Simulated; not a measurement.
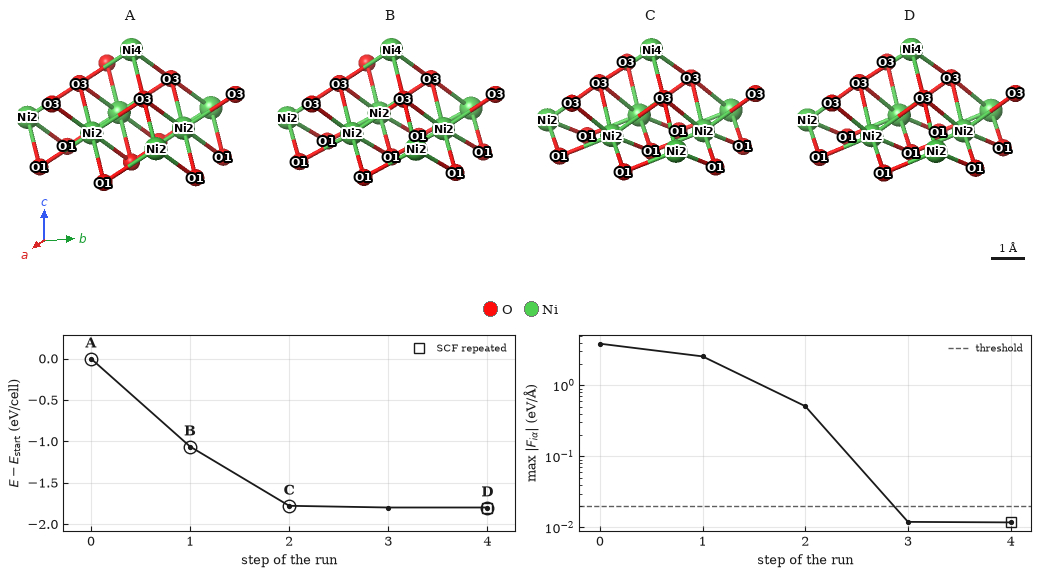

Frames of a relaxation of a slab of composition Ni5O6 (cut from the Fm-3m phase), marked on the history of the run. The picture is a ball-and-stick view of the atoms within 4.2 Å of the atom that moves most (axes of the 2 × 3 repeat of the cell, outlined in the plane, without the vacuum), seen slightly off an axis.

Case: (1 1 1) slab, atoms relaxed. The slab is the (1 1 1) face of NiO.

The calculation used DFT PBEsol, scalar-relativistic, plane waves, PAW.

Input
```yaml
crystal:
  lattice:
    - [2.9105322991, 0.0, 0.0]
    - [-1.4552661496, 2.5205949096, 0.0]
    - [0.0, 0.0, 26.8821983546]
  atoms:
    - { symbol: O, position: [0.3333333333, 0.6666666667, 0.2789950398], spin: 0.2 }
    - { symbol: Ni, position: [0.6666666667, 0.3333333333, 0.3231960318], spin: 1.14 }
    - { symbol: O, position: [0.0, 0.0, 0.3673970239], spin: 0.2 }
    - { symbol: Ni, position: [0.3333333333, 0.6666666667, 0.4115980159], spin: 1.14 }
    - { symbol: O, position: [0.6666666667, 0.3333333333, 0.455799008], spin: 0.2 }
    - { symbol: Ni, position: [0.0, 0.0, 0.5], spin: 1.14 }
    - { symbol: O, position: [0.3333333333, 0.6666666667, 0.544200992], spin: 0.2 }
    - { symbol: Ni, position: [0.6666666667, 0.3333333333, 0.5884019841], spin: 1.14 }
    - { symbol: O, position: [0.0, 0.0, 0.6326029761], spin: 0.2 }
    - { symbol: Ni, position: [0.3333333333, 0.6666666667, 0.6768039682], spin: 1.14 }
    - { symbol: O, position: [0.6666666667, 0.3333333333, 0.7210049602], spin: 0.2 }
basis:
  ecutwfc: 420
kpoints:
  mp_grid: { grid: [12, 12, 1] }
hamiltonian:
  xc: pbesol
scf:
  occupations: { method: gaussian, width: 0.1 }
output:
  forces: true
  eigenvalues: true
  populations: true
magnetization:
  spin_polarized: true
relax:
  adjacent_minimum: "off"
  f_tol: 0.02
  max_steps: 60
efield:
  axis: 3
  dipole_correction: true
  ramp_width: 0.04
checkpoint:
  read: start.run
  write: ck
  compress: false
  write_wavefunctions: false
  write_every: 100000
```

Launched with:
```bash
dft run input.yaml --threads 1 --pin off --max-ram 2560MiB --backend cpu --events-out ev --progress --plain --runs-dir out
```

Describe the path.

The largest moves relative to the structure's centre, 0.30 Å, are those of O1 and O11. O1 goes along the normal (+c). Largest moves by element: O 0.30 Å, Ni 0.08 Å. The cell stays as it was. Among the contacts that change: O1–Ni2 2.058 → 1.863 Å, Ni2–O3 2.058 → 2.125 Å, O3–Ni4 2.058 → 2.046 Å. Bond angles that change, for instance: O1–Ni2–O1 90.0° → 102.7°, Ni2–O1–Ni2 90.0° → 102.7°, O1–Ni2–O3 180.0° → 167.9°. The energy falls by 1.798 eV per cell of the calculation in 3 accepted moves (4 points after the start). Largest force component: 3.9 eV/Å at the start, 0.012 eV/Å at the end. 1 step only repeated the SCF at the same geometry. The program noted that the starting moments weren't kept. The run may lie on a higher electronic state than the lowest, so the end point isn't shown to be the ground-state structure. Cost: 27 min on 1 thread of Intel(R) Xeon(R) Processor @ 2.50GHz (Skylake/Cascade Lake), on a shared host, peak memory 1.7 GiB. From step 0 to 1: O atoms move most (0.16 Å), energy −1.062 eV per cell of the calculation. From step 1 to 2: O atoms move most (0.17 Å), energy −0.716 eV per cell of the calculation. From step 2 to 4: O atoms move most (0.04 Å), energy −20.5 meV per cell of the calculation.

```csv
step,"E − E(0), meV/atom","largest force component, eV/Å",note
0,0.00,3.8510,
1,-96.55,2.5521,
2,-161.63,0.5080,
3,-163.49,0.0120,
4,-163.49,0.0118,"same geometry, SCF repeated"
```
